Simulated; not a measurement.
```yaml
crystal:
  lattice:
    - [5.53146, 0.00000, 0.00000]
    - [0.00000, 0.00000, -5.53146]
    - [0.00000, 5.53146, 0.00000]
  atoms:
    - { symbol: Zn, position: [0.50000, 0.50000, 0.00000] }
    - { symbol: Zn, position: [0.00000, 0.50000, 0.50000] }
    - { symbol: Zn, position: [0.00000, 0.00000, 0.00000] }
    - { symbol: Zn, position: [0.50000, 0.00000, 0.50000] }
    - { symbol: S, position: [0.75000, 0.75000, 0.25000] }
    - { symbol: S, position: [0.25000, 0.75000, 0.75000] }
    - { symbol: S, position: [0.25000, 0.25000, 0.25000] }
    - { symbol: S, position: [0.75000, 0.25000, 0.75000] }
```

Space group F-43m; computed pressure about −3 GPa in this cell.

These are results of DFT PBE, scalar-relativistic, plane waves, PAW, not measurements.

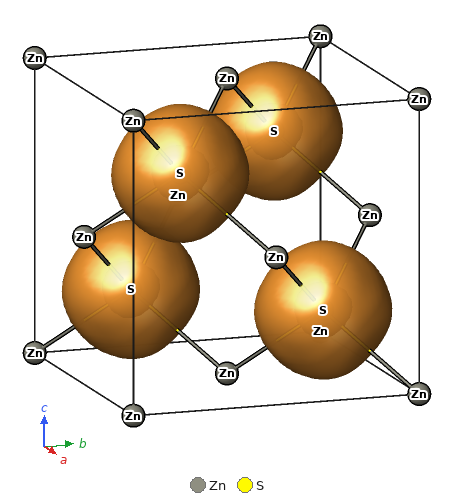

ZnS. Isosurface of the ELF at 0.65 (orange), seen slightly off an axis. Core shells and regions of very low density are left out. Sticks mark near contacts.

Core electrons are frozen (PAW), and the valence fields are smoothed inside the atomic spheres.

**Where are the electrons localised?**

The ELF exceeds this value in four regions wrapped around S (the valence shell of each), counted in one cell of 8 atoms. Any copies at cell faces, edges or corners count once. Profiles from the grid: Zn–S (2.40 Å): the ELF peaks at about 0.90 in the valence shell of S, 0.8 Å from its nucleus, and is about 0.55 at the midpoint.

**Metal or insulator at this level of theory?**

It is gapped, with a Kohn–Sham gap of 1.8 eV on the k-point mesh, an upper bound to the gap of this method.

Cost: the PBE cell relaxation behind this (2 atoms in its input) took 16 s of wall time on one thread of Arm Neoverse V1, with a peak memory of 0.31 GiB. The command was `dft run input.yaml --threads 1 --pin off --max-ram 3072MiB --backend cpu --events-out ev --progress --plain --runs-dir out`. The host was shared with other jobs. The program was a development build.
